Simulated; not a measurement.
System: Ta₂Be.

Space group I4/mcm. The cell comes from a database of computed structures, not from a measurement.

The calculation's input:

```
crystal:
  lattice:
    - [-3.0094492606, 3.0094492606, 2.4511559022]
    - [3.0094492606, -3.0094492606, 2.4511559022]
    - [3.0094492606, 3.0094492606, -2.4511559022]
  atoms:
    - { symbol: Ta, position: [0.33979972, 0.16020028, 0.5] }
    - { symbol: Ta, position: [0.16020028, 0.66020028, 0.82040057] }
    - { symbol: Ta, position: [0.83979972, 0.33979972, 0.17959943] }
    - { symbol: Ta, position: [0.66020028, 0.83979972, 0.5] }
    - { symbol: Be, position: [0.75, 0.75, 0.0] }
    - { symbol: Be, position: [0.25, 0.25, 0.0] }
basis:
  ecutwfc: 500
  fft_grid_basis: typed
kpoints:
  mp_grid: { grid: [10, 10, 10] }
hamiltonian:
  xc: r2scan
scf:
  occupations: { method: gaussian, width: 0.05 }
output:
  forces: true
  stress: true
  eigenvalues: true
  bader: true
  write_density: true
  volumetric_format: npy
  elf: true
```

Run with:

```sh
dft run input.yaml --threads 2 --pin off --max-ram 4096MiB --backend cpu --events-out ev --progress --plain --runs-dir out
```

The picture shows the conventional cell (a = 6.02 Å, b = 6.02 Å, c = 4.90 Å, α = 90.00°, β = 90.00°, γ = 90.00°).

Method: DFT r2SCAN, scalar-relativistic, plane waves, PAW.

> What will a map of ρ − Σ ρ(atoms) show?

Be–Ta (2.57 Å): Δρ is about zero at the midpoint.
- Ta–Ta (2.73 Å): Δρ is −0.006 e/Å³ at the midpoint.
- Over the whole cell, outside the masked cores, the largest gain, 0.06 e/Å³, lies 1.8 Å from a tantalum nucleus, and the largest loss lies at the edge of the masked core of Ta.
- In all about 0.24 e an atom is rearranged against the free atoms.

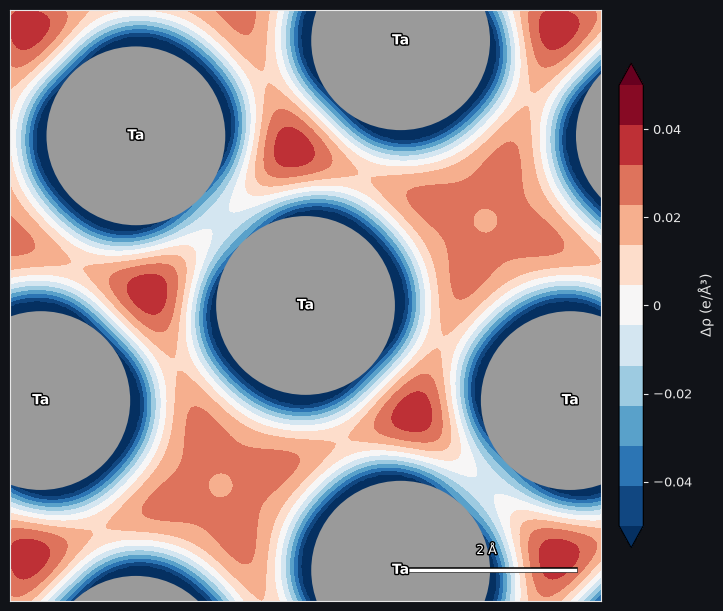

Computed deformation density: a map on the (001) plane of the conventional cell, with grey discs over the atomic cores.

Cores are masked to 1.0 Å (Ta) and 0.7 Å (Be).

Core electrons are frozen (PAW), so the fields are smoothed inside the atomic spheres.

Run time: 59 s on 2 threads of Arm Neoverse V1, with other jobs on the host, peak memory 0.73 GiB.
